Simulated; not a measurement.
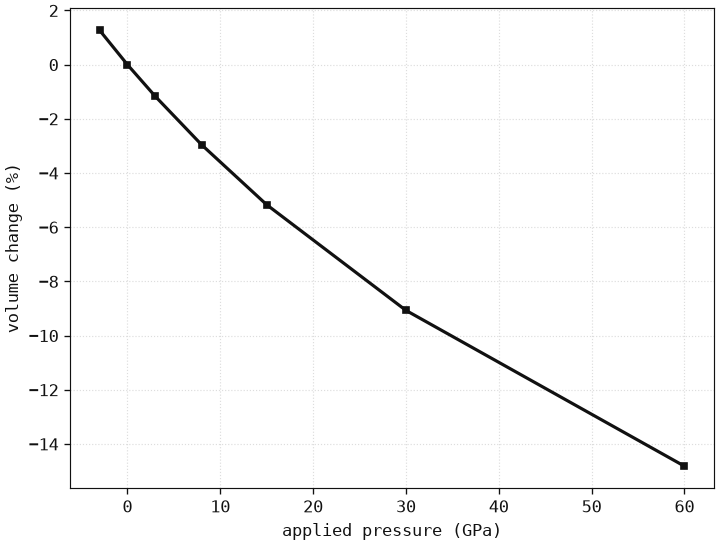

The plot gives the computed volume change against applied pressure.

Computed with an electronic-structure code: volume, enthalpy and cell of a crystal along a series of hydrostatic pressures at zero temperature, keeping its symmetry; changes are against the given cell; the k mesh follows the cell and the gap; plane waves with PAW datasets, Γ-centred k mesh; energies extrapolated to zero smearing. Level: PBEsol, no spin polarisation.

**For which of these solids was it computed?**
A. S, R-3 (No. 148), 22.9 Å³/atom
B. ZnPt₃, Pm-3m (No. 221), 14.5 Å³/atom
C. Ca₂Bi, I4/mmm (No. 139), 32.1 Å³/atom

B, ZnPt₃: volume change from −14.82 % to 1.27 %. The others give: S, volume change from −49.49 % to 0.00 %; Ca₂Bi, volume change from −41.07 % to 3.24 %.

For S, limits of the calculation: a crossing between the sampled k points may be missed; narrow smearing for a metal.

Cost: 20 timed runs behind this (inputs of 4 to 6 atoms) took 18 s to 4.8 min of wall time each (median 2.3 min), on one thread of various Arm Neoverse and Intel Xeon processors. The hosts were shared with other jobs. The program was a development build.
